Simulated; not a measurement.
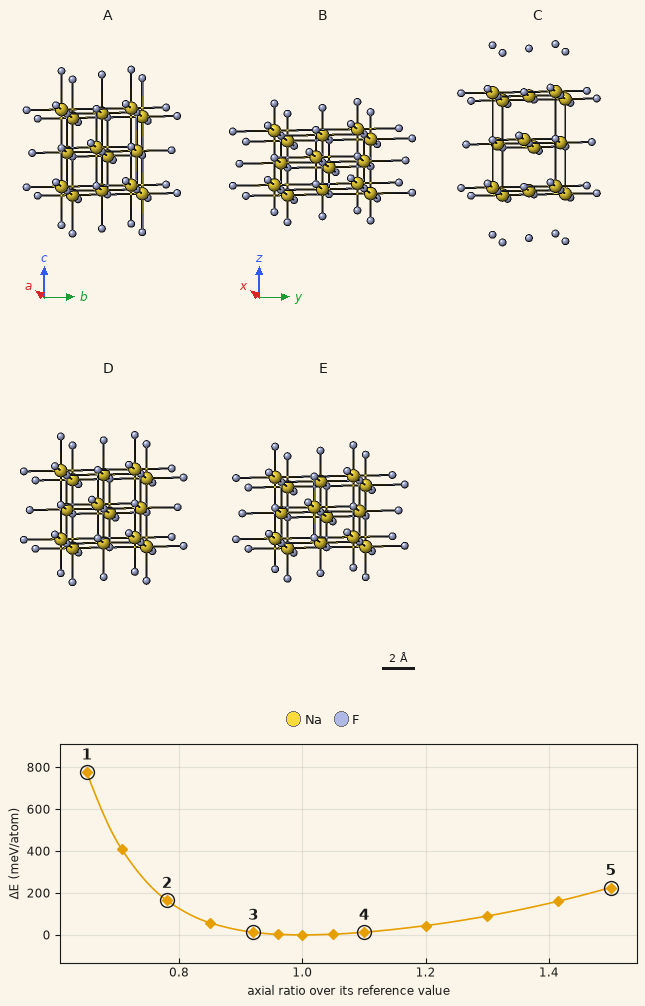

Energy scan for a crystal of NaF (Fm-3m), in which the ratio of the cell's length along z to its lengths across, counted as 1 for the reference, is changed at fixed volume (a tetragonal or Bain path), with the atoms kept at their fractional coordinates. x, y and z are the Cartesian axes of the input. The frames are shuffled; the numbered points of the plot belong to them. A ball-and-stick model of the conventional cell (4 times the calculation's cell), seen along the a axis, with a slight tilt. Lengths and directions refer to the drawn axes.

All numbers below come from an electronic-structure code, DFT LDA, scalar-relativistic, plane waves, PAW. Set-up: plane-wave cutoff 420 eV; k-point mesh 10 × 10 × 10; occupations gaussian; smearing width 0.05 eV; no spin polarisation. Energies (free energies at the smearing named) are counted from the cell as listed in its source, which wasn't relaxed.

Match the frames to the points.

Point 1 is frame B (the relative ratio 0.65, 778 meV/atom); 2 is frame E (the relative ratio 0.78, 165 meV/atom); 3 is frame D (the relative ratio 0.92, 13 meV/atom); 4 is frame A (the relative ratio 1.10, 13 meV/atom); 5 is frame C (the relative ratio 1.50, 226 meV/atom). Of the computed points the lowest is at the relative ratio 1.00, 0 meV/atom. At the ends of the scan the energy is 778 meV/atom (0.65) and 226 meV/atom (1.50). The unrelaxed reference is under a pressure of −4.6 GPa. The distortion takes the space group from Fm-3m to I4/mmm. At the relative ratio 1.50 the cell of the drawing goes a 4.647 → 4.059 Å, b 4.647 → 4.059 Å, c 4.647 → 6.089 Å.

Cost: 13 of the runs behind this (LDA single point; inputs of 2 atoms) took 0.56 to 0.97 s of wall time each (median 0.89 s), on one thread (processor not recorded). Launch command: `dft run input.yaml --threads 1 --pin off --max-ram 1228MiB --backend cpu --events-out ev --progress --plain --runs-dir out`. The program was a development build.
